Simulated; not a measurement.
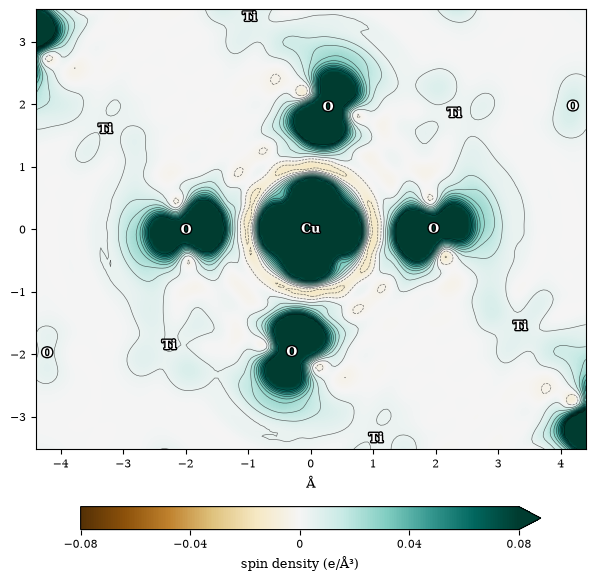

The picture shows: Cu on a titanium site in TiO2 (48-site supercell, relaxed). Spin density (up less down): a map on a plane through the defect site (centre) and two of its neighbours; periodic copies of the defect may show near the edges.

Host space group Imma; k mesh 2×2×2, Gaussian smearing of 0.05 eV; spin-polarised. The host cell comes from a database of computed structures, not from a measurement. Periodic copies of the defect are only 6.6 Å apart, so its states may overlap. The defect started at one place with small seeded moments; other sites and spin states weren't tried.

Level of theory: DFT PBE, scalar-relativistic, plane waves, PAW.

The plotted fields are those of the smooth pseudo-waves, so they aren't physical inside the PAW spheres.

What does the spin density show?

Answer. The supercell carries 1.6 μB, not a whole number, so levels are partly filled under the smearing.
The unpaired spin is localised: about 90 % of it stands above the even share that like atoms far from the site hold, and about 85 % lies on the seven atoms within 2.1 Å of the site, out of 48. The largest shares are on the Cu atom at the site (45 %) and six O atoms 2.0 Å from the site (45 % together).
Shares are sums over atomic cells sized by the Bader volumes, so neighbours' cells catch the tails of the central atom's orbitals, and their own moments can be near zero or opposite.
The cell has no gap at its Fermi level, so the moment rests on partly filled levels; PBE's spreading of carriers and the small cell can cause this, and an isolated defect may keep a whole moment.

Run times: 3 timed runs behind this (inputs of 48 atoms) needed 13 s to 12 min of wall time each, on 4 threads of Arm Neoverse V2. Launch command: `dft run input.yaml --threads 4 --pin off --max-ram 10240MiB --backend cpu --events-out ev --progress --plain --runs-dir out`. The machines were shared with other jobs. The program was a development build.
